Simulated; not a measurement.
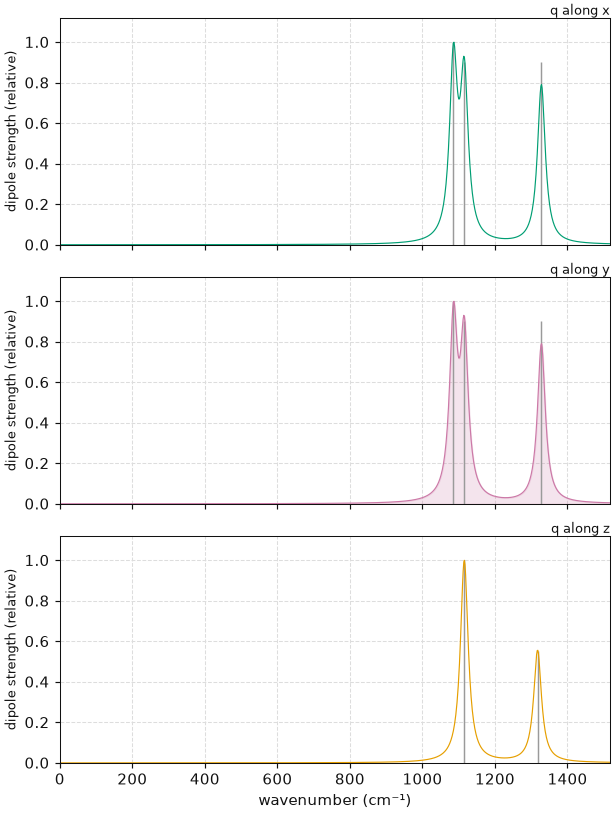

Polar optical modes, transverse and longitudinal, for each direction of approach to the zone centre for BN, space group P6_3mc (No. 186). Lines are broadened by Lorentzians of 26 cm⁻¹ full width; each panel is scaled to its strongest line.

Along x the polar lines lie at 1085.6, 1115.4, 1328.0 cm⁻¹; along y the polar lines lie at 1085.6, 1115.4, 1328.0 cm⁻¹; along z the polar lines lie at 1115.4, 1317.5 cm⁻¹ (lines above 2 % of the strongest).

Method: optical phonons of an insulator on the approach to the zone centre along x, y and z with the field of polar modes, imaginary frequencies are negative; plane waves with PAW datasets. Level: PBEsol, no spin polarisation.

```csv
setting,value
wave cutoff,420 eV
k mesh,12×12×6
occupations,fixed
pressure,18 GPa
```

Starting cell:
```xyz
4
Lattice="2.5044 0.0000 0.0000 -1.2522 2.1689 0.0000 0.0000 0.0000 4.1443" Properties=species:S:1:pos:R:3 pbc="T T T"
B     1.2522    0.7230    4.1425
B     0.0000    1.4459    2.0703
N     1.2522    0.7230    2.5920
N     0.0000    1.4459    0.5198
```

Input file:
```
crystal:
  lattice:
    - [2.5044166008, 0.0, 0.0]
    - [-1.2522083004, 2.168888398, 0.0]
    - [0.0, 0.0, 4.1442624929]
  atoms:
    - { symbol: B, position: [0.6666666667, 0.3333333333, 0.9995684046] }
    - { symbol: B, position: [0.3333333333, 0.6666666667, 0.4995684046] }
    - { symbol: "N", position: [0.6666666667, 0.3333333333, 0.6254315954] }
    - { symbol: "N", position: [0.3333333333, 0.6666666667, 0.1254315954] }
basis:
  ecutwfc: 420
kpoints:
  mp_grid: { grid: [12, 12, 6] }
hamiltonian:
  xc: pbesol
scf:
  occupations: { method: fixed }
output:
  eigenvalues: true
phonons:
  method: dfpt
  dielectric: true
  rigid_motions: translations
  eigenvectors: true
```

Command:
```bash
dft run input.yaml --threads 1 --pin off --max-ram 3072MiB --backend cpu --events-out ev --progress --plain --runs-dir out
```

Timing: a run of the PBEsol phonon calculation behind this took 73 s on one thread of Arm Neoverse V2, with a peak memory of 0.58 GiB. The host was shared, and the program was a development build.
